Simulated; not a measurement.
Here is a crystal structure:

Space group Pm-3m (No. 221). a = 3.383 Å, b = 3.383 Å, c = 3.383 Å, α = 90.00°, β = 90.00°, γ = 90.00°
```tsv
atom	site	symmetry	x	y	z
Sc	1b	m-3m	0.5000	0.5000	0.5000
Al	1a	m-3m	0.0000	0.0000	0.0000
```

Question: What would you see if this were drawn?

Answer: The solid is ScAl. The symmetry is that of Pm-3m (No. 221), on a primitive cubic lattice. The structure type is caesium chloride (CsCl, B2) type. The cell comprises 1 formula unit: 1 Sc, 1 Al. The neighbours of Sc are eight Al in a cubic arrangement at 2.93 Å. The coordination shell of Al holds eight Sc in a cubic arrangement at 2.93 Å. The bonds build a three-dimensional framework.

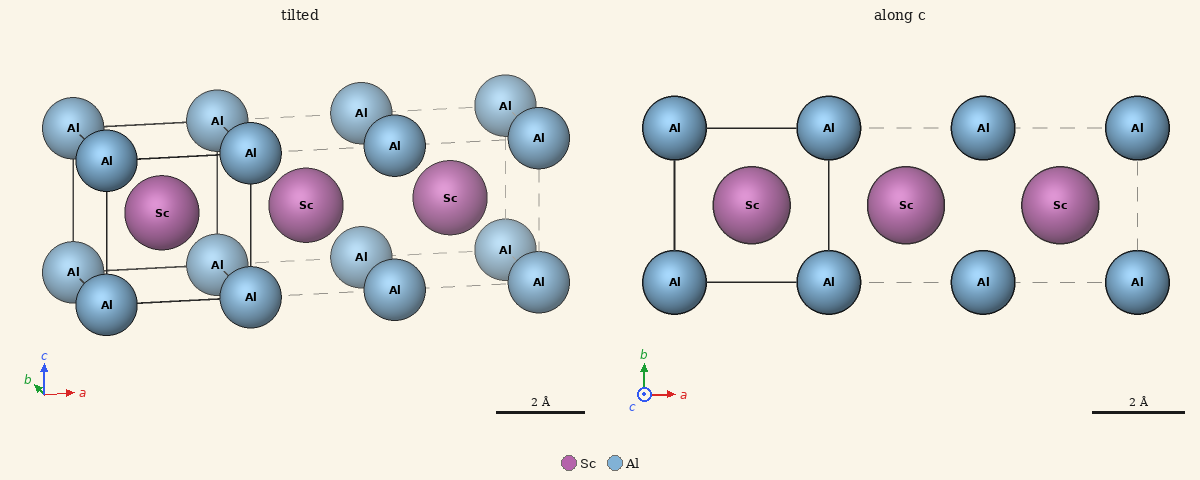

A spheres-only rendering, viewed slightly off an axis and along the c axis. The conventional unit cell (solid box) is repeated to 3×1×1 cells. Colours: scandium pink, aluminium light blue.

The model was built from a structure listed in the Materials Project. Earlier steps of the study may have refined or changed the cell and positions. It was run through an electronic-structure code as a DFT input.

Timing: the PBE phonon run behind this took 4.9 min of wall time on 2 threads of AMD EPYC 7R43 (Zen 3), with a peak memory of 1.4 GiB. Launch command: `dft run input.yaml --threads 2 --pin off --max-ram 7168MiB --backend cpu --events-out ev --progress --plain --runs-dir out`. The host was shared with other jobs. The program was a development build.
